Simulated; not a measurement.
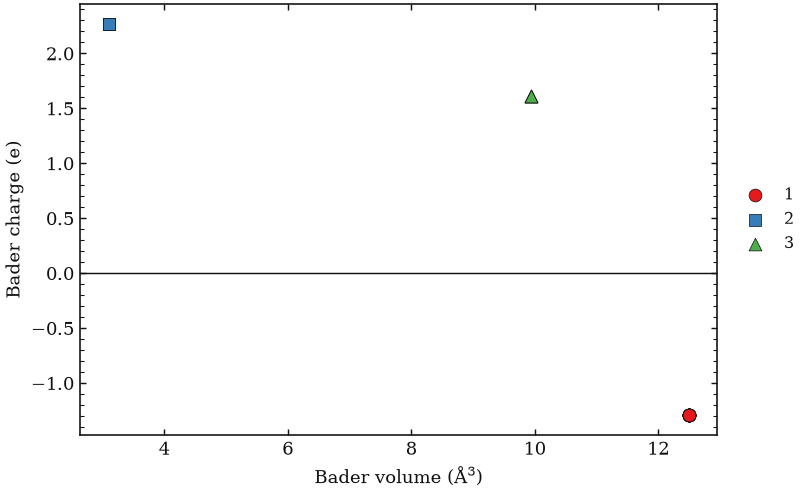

Bader charges of the atoms (positive: electrons lost), against the volumes of their basins.

System: MnCO3, space group R-3c, 20 atoms in the cell, a database entry, rescaled.

Level of theory: DFT with PBE, PAW plane waves, U = 7.61 eV, J = 0.58 eV on Mn d, spin-polarised, 5×3×5 k mesh, Fermi-Dirac smearing of 0.1 eV.

> Which number is which element?

1 is O; 2 is C; 3 is Mn. The Bader charges are C +2.27 e, Mn +1.61 e and O −1.29 e.

The atoms aren't at rest in this cell (largest force 0.6 eV/Å), so the relaxed material can differ. The cell is at 12 GPa in this functional.

Time and hardware: the run behind this (20 atoms in its input) took 57 s of wall time on 4 threads (processor not recorded). The program was a development build.
